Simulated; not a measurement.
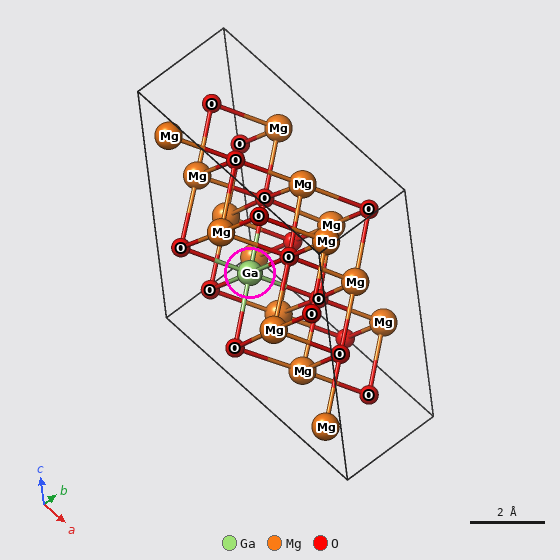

An orthographic ball-and-stick view of the structure, slightly off an axis. The supercell is outlined; an atom on or near a face, edge or corner is repeated at each equivalent position. The host is MgO, in a cell of 32 sites, and the cell is neutral. A ring marks the defect's site.

Q: What defect is present?

A: Gallium on a magnesium site (a substitutional impurity). It is bonded to six O in an octahedral arrangement at about 2.2 Å.

Computational set-up: unnamed code, DFT PBE, scalar-relativistic, plane waves, PAW, E_cut = 420 eV, the zone sampled with 2×2×2 points, Gaussian smearing of 0.02 eV, collinear spins.

Q: Is there a net moment in the defective cell?

A: Yes, a net moment of 1.0 μB per cell in this solution.

The atoms were relaxed in the host's cell with the program, DFT PBE, scalar-relativistic, plane waves, PAW.

The PBE relaxation behind this (32 atoms in its input) took 91 s of wall time on 8 threads of Arm Neoverse V1, with a peak memory of 1.1 GiB. The machine was shared with other jobs. The program was a development build.
